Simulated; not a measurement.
Consider NbRu$_{3}$.

```xyz
4
Lattice="3.8511 0.0000 0.0000 0.0000 3.8511 0.0000 0.0000 0.0000 3.6201" Properties=species:S:1:pos:R:3 pbc="T T T"
Nb    0.0000    0.0000    0.0000
Ru    0.0000    1.9256    1.8100
Ru    1.9256    0.0000    1.8100
Ru    1.9256    1.9256    0.0000
```

Space group P4/mmm; changed on purpose from its base cell (strain along c alone, the other axes held, atoms relaxed: -6.0 %); computed pressure about 21 GPa in this cell; computed without spin polarisation.

Level of theory: DFT PBEsol, scalar-relativistic, plane waves, PAW.

Q: Predict the valence pseudo-density and electron localisation function between the atoms.

A: Nb–Ru (2.64 Å): ρ at the midpoint is about 0.42 e/Å³; the ELF is about 0.30 at the midpoint: no localised pair shows between them.

Q: Does the calculation give a band gap?

A: It has no gap at the Fermi level in this calculation.

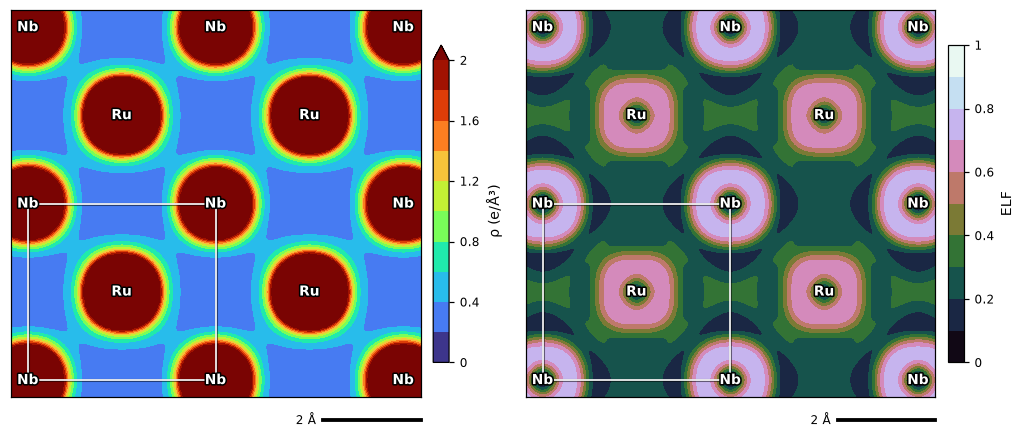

Computed valence pseudo-density and electron localisation function on the (100) plane of the conventional cell, in this order. 

The density is the valence pseudo-density of a PAW calculation; it isn't the true density close to the nuclei.

The PBEsol single point behind this (4 atoms in its input) took 38 s (wall time) on one thread of Arm Neoverse V1, with a peak memory of 0.61 GiB. The command was `dft run input.yaml --threads 1 --pin off --max-ram 2560MiB --backend cpu --events-out ev --progress --plain --runs-dir out`. The host was shared, so the time is rough. The program was a development build.
